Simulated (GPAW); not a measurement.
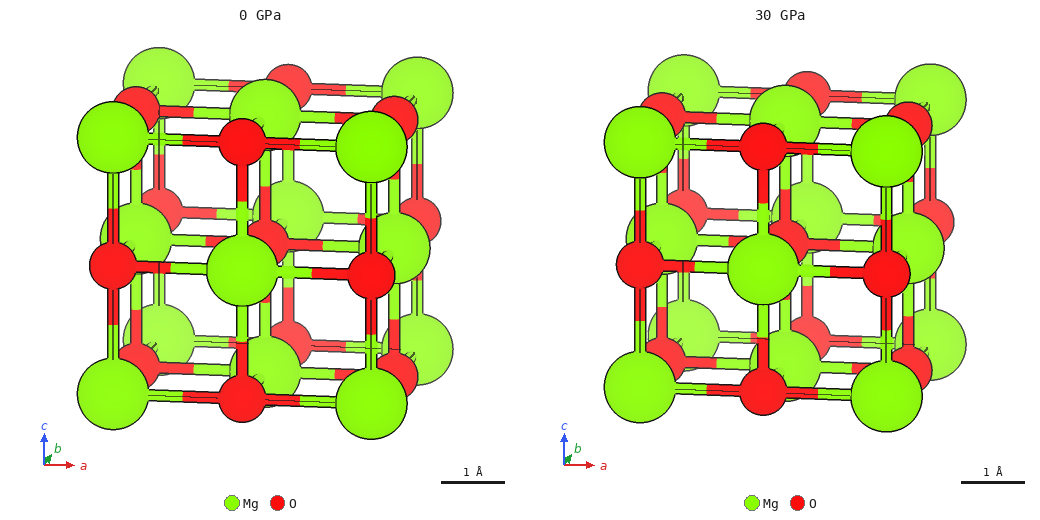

MgO, rock salt (NaCl type), space group Fm-3m (No. 225), relaxed (cell and atoms) under a series of hydrostatic pressures; the conventional cell is drawn at the lowest and the highest, to one scale (sticks follow a distance rule). The start was a structure listed in the Materials Project.

Alike in all runs: GPAW 26.7.0; functional PBEsol; potentials PAW data sets generated in the run's folder for this functional; cutoff 800 eV; k mesh 11 × 11 × 11 on the run's cell of 2 atoms; occupations fermi-dirac, width 0.05 eV; no spin polarisation; no spin-orbit coupling.

| pressure (GPa) | volume (Å³/atom) | a (Å) |
| --- | --- | --- |
| 0.0 | 9.395 | 4.220 |
| 2.0 | 9.282 | 4.203 |
| 5.0 | 9.123 | 4.179 |
| 10.2 | 8.876 | 4.141 |
| 19.9 | ? | ? |
| 29.8 | 8.166 | 4.027 |

Fit a third-order Birch-Murnaghan equation to the rows given and use it to fill in the volume that is left out.

The fit gives V0 = 9.40 Å³/atom, B0 = 159 GPa and B0′ = 4.1, which puts the volume at 19.9 GPa at 8.49 Å³/atom. The run gave volume 8.488 Å³/atom; a 4.080 Å.

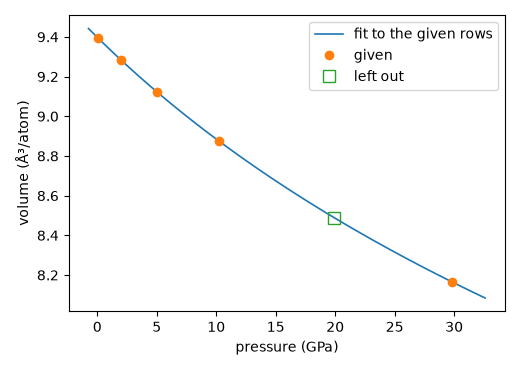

Volume against pressure, with the fit. The structure was kept in its own symmetry, so a change to another phase within this range wouldn't be seen. The gaps aren't listed, since this mesh can miss the band edges.

Caveat: the grids may change between steps.

Run times: 6 timed runs behind this (PBEsol cell relaxation; inputs of 2 atoms) took 38 to 54 s of wall time each (median 41 s), on one thread of Arm Neoverse V1. The hosts were shared with other jobs.
